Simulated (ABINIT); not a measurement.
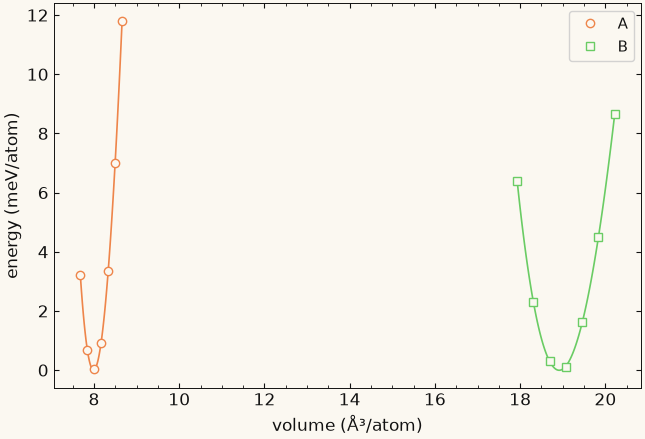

The figure compares two calculations of the energy against volume, each curve from its own zero. The first is for LiF, space group Fm-3m (No. 225).

The cell holds 2 atoms.

Method: plane-wave DFT, no spin polarisation; energies at scaled volumes of the given cell, shape and fractions fixed, counted from the fit's minimum, third-order Birch-Murnaghan fit (ABINIT 10.8.3). Level: r2SCAN.

- k mesh: 11×11×11
- occupations: Fermi–Dirac
- smearing width: 0.05 eV
- potentials: JTH PAW PBE v2.0
- wave cutoff: 761.9 eV
- program settings: ecut fine grid 1360.57 eV

In the second, Li is replaced by K on all its sites, which gives KF in the same structure. The second calculation uses k mesh 9×9×9.

Question: Which of A and B is the second calculation, and what did the change do?

Answer: B. The equilibrium volume rises from 7.99 to 18.92 Å³/atom (+137 %) and the bulk modulus falls from 78.9 to 35.6 GPa (−55 %).

For both, limits of the calculation: pressures at fixed basis lie under the slope of the energies.

V0 and the bulk modulus come from third-order Birch–Murnaghan fits.

Of two timed runs behind this (r2SCAN equation of state; inputs of 2 atoms), the shorter took 81 s of wall time and the longer 3.3 min, on 4 MPI ranks of Arm Neoverse V2. Launch command: `mpirun --bind-to none -np 4 abinit run.abi > log 2>&1`. The hosts were shared, so the times are rough.
